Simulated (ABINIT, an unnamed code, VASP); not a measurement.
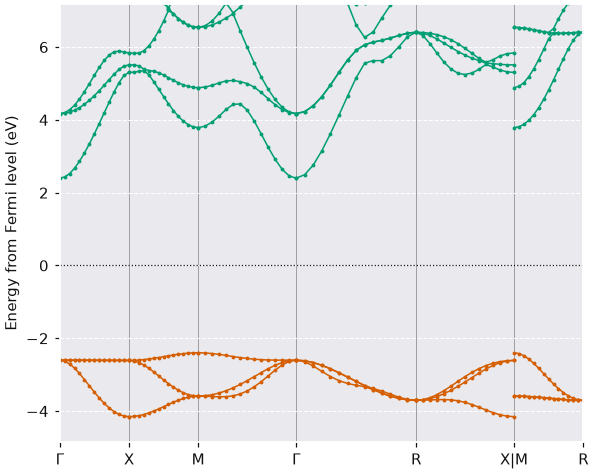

Band structure. Energies are counted from the Fermi level, put mid-gap where there is a gap.

Q: Which of these calculations gave it?
A. zincblende AlN, space group F-43m (No. 216), 2 atoms in the primitive cell (cubic a = 4.368 Å); RPBE
B. rocksalt SnSe, space group Fm-3m, 2 atoms in the primitive cell (cubic a = 6.020 Å); AM05
C. CsCl-type KCl, space group Pm-3m, 2 atoms in the cell (cubic a = 3.839 Å); PBE

A: C. The bands leave a gap. The gap along this path is 4.80 eV and indirect, from the valence-band top at M to the conduction-band bottom at Γ; the smallest direct gap is 5.00 eV, at Γ. The top valence level at M is a single band, not degenerate (spin aside). The top valence band spans 1.3 eV and the lowest conduction band 4.0 eV. A simple cubic lattice: the path Γ–X–M–Γ–R–X|M–R runs through the special points of its Brillouin zone.

Level of theory: PBE with ULG dispersion, VASP PAW PBE potentials, release 54 (K_sv, Cl), no spin polarisation, no spin-orbit coupling, 7×7×7 k mesh, 520 eV cutoff, Fermi-Dirac smearing of 0.02 eV; code VASP.

LDA, GGA and most meta-GGA functionals understate gaps. The usual form of KCl is rocksalt.

How long it took:

- VASP: 28 s of wall time on 1 core of an Intel Xeon Platinum 8559C (Emerald Rapids), started by `mpirun -np 1 vasp_std > vasp.out`.

The time is that of one run on a shared host, so it is rough.
